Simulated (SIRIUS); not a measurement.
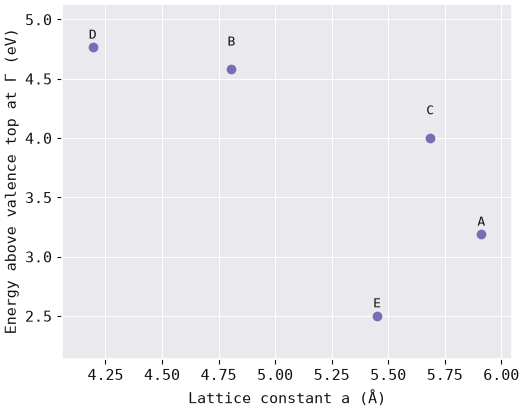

Lowest conduction level at Γ, counted from the valence-band top at Γ, for five rocksalt crystals against the lattice constant, each in its database cell. All by SIRIUS LAPW with PBEsol, without spin-orbit coupling, no moments; potentials: all-electron FP-LAPW.

Question: Which letter is which compound? They are CaO, MgSe, CaSe, CaS and MgO.

Answer: A is CaSe; B is CaO; C is CaS; D is MgO; E is MgSe.

Question: Does the value at Γ follow the lattice constant?

Answer: Loosely: it tends to fall by about 1.0 eV per Å (correlation −0.72). More than one element changes from compound to compound, so size isn't the only cause. The lowest value is 2.50 eV (MgSe) and the highest 4.77 eV (MgO).

| compound | a (Å) | k mesh | Γ (eV) | smallest gap found (eV) |
| --- | --- | --- | --- | --- |
| MgO | 4.194 | 11×11×11 | 4.77 | 4.77 |
| CaO | 4.807 | 10×10×10 | 4.58 | 3.56 |
| MgSe | 5.451 | 8×8×8 | 2.50 | 1.78 |
| CaS | 5.686 | 8×8×8 | 4.00 | 2.23 |
| CaSe | 5.912 | 8×8×8 | 3.19 | 1.93 |

LDA, GGA and most meta-GGA functionals understate gaps. MgO and CaO: the cell is a database's computed one. MgSe and CaSe: spin-orbit coupling is left out, which matters for Se. The cells aren't all at rest for this functional, so they lie at different pressures. In CaO, MgSe, CaS and CaSe the smallest gap lies off the points plotted.

Time and hardware: 5 timed runs behind this (PBEsol single point; inputs of 2 atoms) took 38 s to 1.8 min of wall time each (median 55 s), on one thread of AMD EPYC 7R43 (Zen 3) or Arm Neoverse V1. The hosts were shared, so the times are rough.
